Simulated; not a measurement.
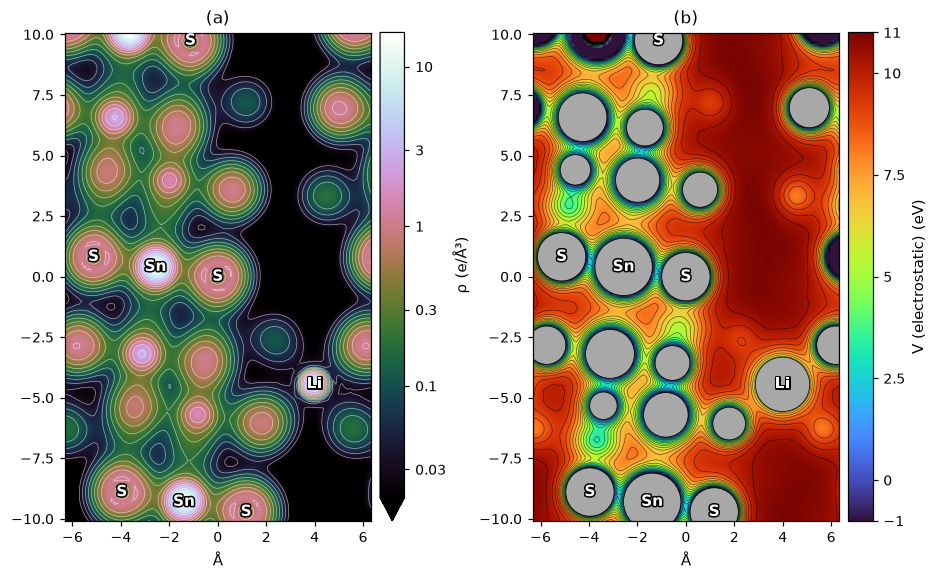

*LiSn₁₆S₃₂ (cell with a defect). (a) valence charge density (pseudo); (b) electrostatic potential energy of an electron on the (101) plane of the calculation cell. Grey discs cover the atomic cores in the potential map.*

The program warned that a starting moment wasn't kept; spin-polarised, but the moments vanished.

These are results of DFT PBE, scalar-relativistic, plane waves, PAW, not measurements.

Core electrons are frozen (PAW), and the valence fields are smoothed inside the atomic spheres.

Interpret the plot.

Answer.
- The plane passes through Sn, S and Li nuclei.
- Atoms just off the plane (Sn, 0.6 Å away and S, 0.6 Å away) can leave unmarked features too.
- Sn–S (2.60 Å): ρ is about 0.43 e/Å³ halfway.
- Between the atoms the lowest density in this plane is 0.003 e/Å³.
- Outside the cores the potential energy rises away from the atoms and is highest about 2.1 Å from the nearest atoms; its zero is arbitrary.

Run time: the PBE relaxation behind this (49 atoms in its input) took 9 min of wall time on 4 threads of Intel Xeon Platinum 8175M (Skylake/Cascade Lake), with a peak memory of 6.8 GiB. The host was shared with other jobs. The program was a development build.
